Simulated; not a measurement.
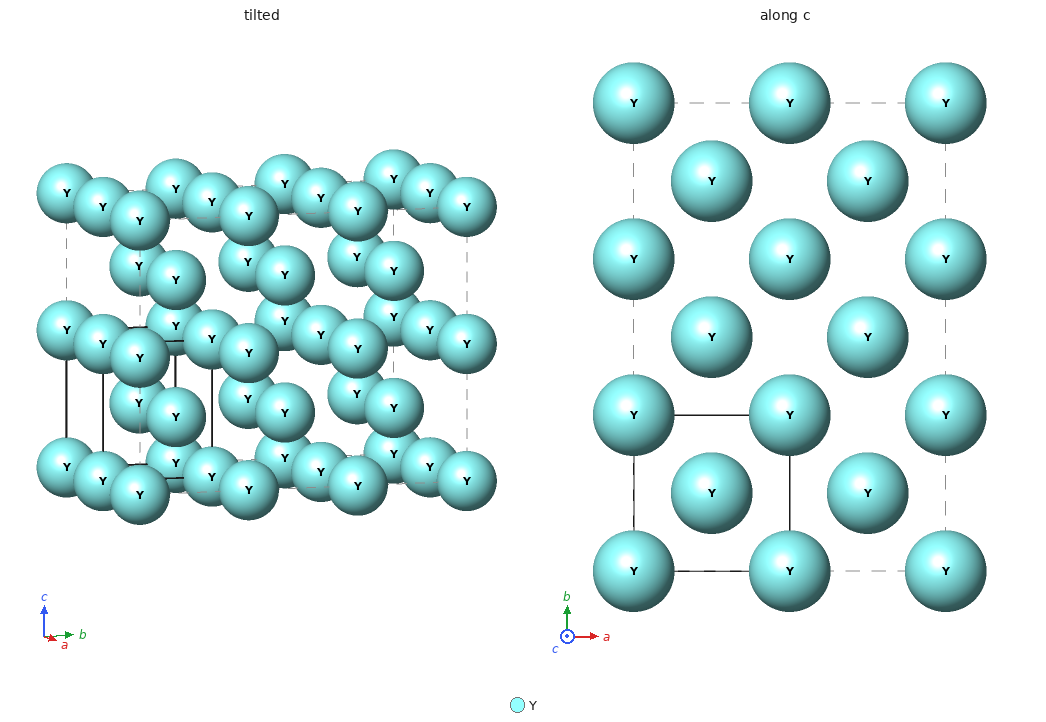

A spheres-only rendering, viewed slightly off an axis and along the c axis. The solid box is one conventional unit cell, and 2×3×2 cells are shown. Cell: a = 3.514 Å, b = 3.514 Å, c = 4.224 Å, α = 90.00°, β = 90.00°, γ = 90.00°.

What structure is drawn here?

- The element is yttrium.
- It takes space group I4/mmm (No. 139) on a body-centred tetragonal lattice.
- The cell holds two atoms.
- Around each Y lie twelve Y in a distorted cuboctahedral arrangement at about 3.3 to 3.5 Å.

The structure comes from a structure as deposited in the Crystallography Open Database. The cell was then strained or its atoms displaced on purpose. The program was used for an electronic-structure calculation on it.

At this level of theory the cell isn't at rest (compressed, at 7 GPa), so its distances can differ from those at equilibrium, the more so the softer the solid.

The LDA single point behind this took 7.6 s (wall time) on one thread (processor not recorded). The program was a development build.
